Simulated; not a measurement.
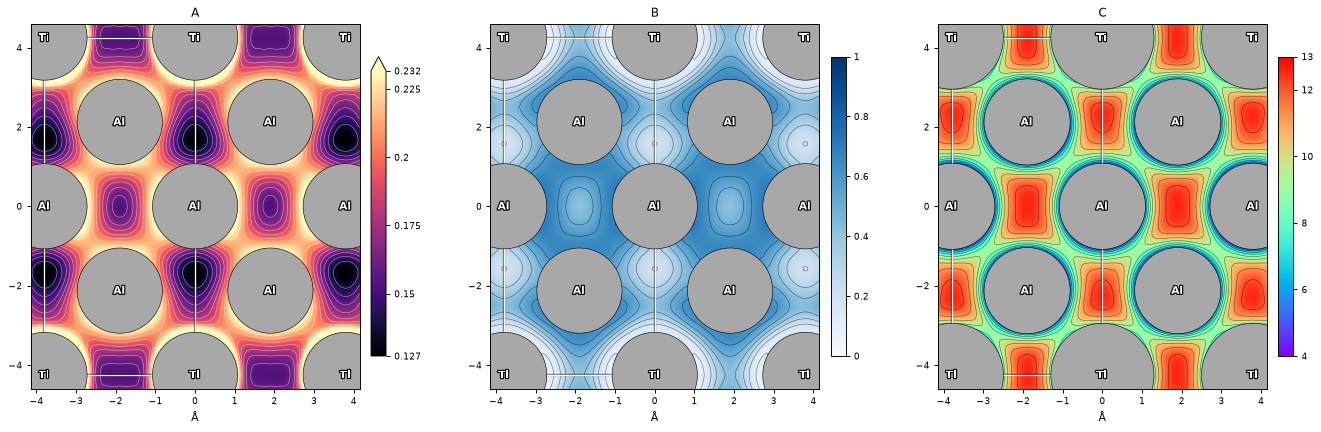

TiAl3: 3 fields on the (010) plane of the conventional cell, with unlabelled colour scales. Grey discs cover the atomic cores.

Space group I4/mmm; a cell that goes back to a database of computed crystals (as listed there, or changed since), not necessarily the ambient phase.

All numbers below come from Kohn-Sham DFT of a periodic cell, LDA, built-in PAW.

Input

```
crystal:
  lattice:
    - [-1.8982801649, 1.8982801649, 4.2519386083]
    - [1.8982801649, -1.8982801649, 4.2519386083]
    - [1.8982801649, 1.8982801649, -4.2519386083]
  atoms:
    - { symbol: Ti, position: [0.0, 0.0, 0.0] }
    - { symbol: Al, position: [0.25, 0.75, 0.5] }
    - { symbol: Al, position: [0.75, 0.25, 0.5] }
    - { symbol: Al, position: [0.5, 0.5, 0.0] }
hamiltonian:
  xc: lda
  pseudopotentials: { kind: paw }
kpoints:
  mp_grid: { grid: [10, 10, 10] }
scf:
  occupations: { method: fermi_dirac, width: 0.05 }
output:
  forces: true
  stress: true
  eigenvalues: true
  write_density: true
  write_potential: true
  elf: true
  volumetric_format: npy
```

Run with:

```sh
dft run input.yaml --threads 2 --pin off --max-ram 5632MiB --backend cpu --events-out ev --progress --plain --runs-dir out
```

Below, planes, directions and counts refer to the conventional cell (a = 3.80 Å, b = 3.80 Å, c = 8.50 Å, α = 90.00°, β = 90.00°, γ = 90.00°).

Q: Match the panels to the quantities (electron localisation function, electrostatic potential energy of an electron and valence pseudo-density).

A: Panel A: valence pseudo-density. Panel B: electron localisation function. Panel C: electrostatic potential energy of an electron (low next to the atoms, rising into the space between them). From the grid: Ti–Al (2.85 Å): the density is about 0.21 e/Å³ at the midpoint; the ELF is about 0.40 at the midpoint. Al–Al (2.85 Å): ρ is about 0.21 e/Å³ halfway; the ELF peaks at about 0.60 between the atoms.
